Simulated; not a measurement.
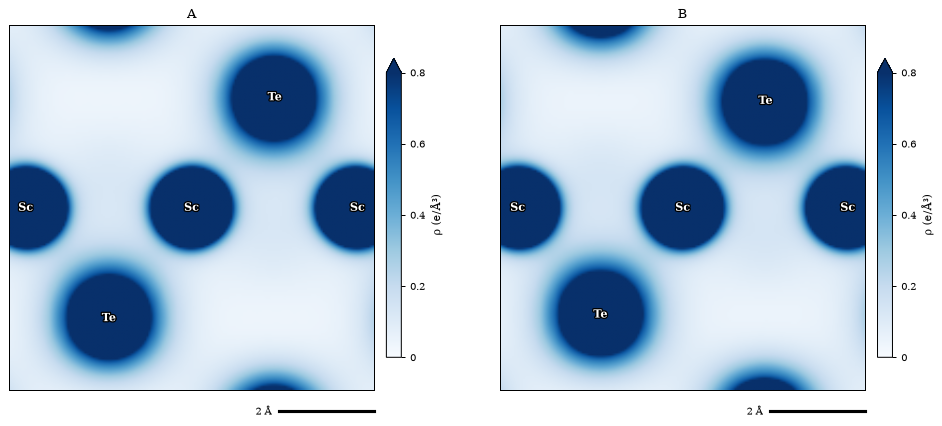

ScTe. The valence electron density of two cells that differ in size and shape, on the (110) plane of each (indices in the axes of the calculation cell), at one length scale and on one colour scale: A has 24.2 Å³ an atom and B 22.5.

Computed with DFT, PBEsol, PAW with the program's default frozen-core files, scalar-relativistic; relaxation of cell and atoms.

Core electrons are frozen (PAW), and the valence fields are smoothed inside the atomic spheres.

The larger cell:

```xyz
4
Lattice="4.0098 0.0000 0.0000 -2.0049 3.4726 0.0000 0.0000 0.0000 6.9539" Properties=species:S:1:pos:R:3 pbc="T T T"
Sc    0.0000    0.0000    0.0000
Sc    0.0000    0.0000    3.4769
Te    0.0000    2.3151    1.7385
Te    2.0049    1.1575    5.2154
```

The smaller cell: a = 3.879 Å, b = 3.879 Å, c = 6.920 Å, α = 90.00°, β = 90.00°, γ = 120.00°.

### What changes from the larger cell to the smaller?

From the larger cell to the smaller, Sc–Te goes from 2.90 to 2.83 Å, and the density at its midpoint from 0.27 to 0.29 e/Å³; the pressure goes from 1.0 to 7 GPa.

Time and hardware: of two timed runs behind this (PBEsol relaxation; inputs of 4 atoms), the shorter took 32 s of wall time and the longer 47 s, on one thread of Intel Xeon 6975P-C (Granite Rapids). The hosts were shared, so the times are rough. The program was a development build.
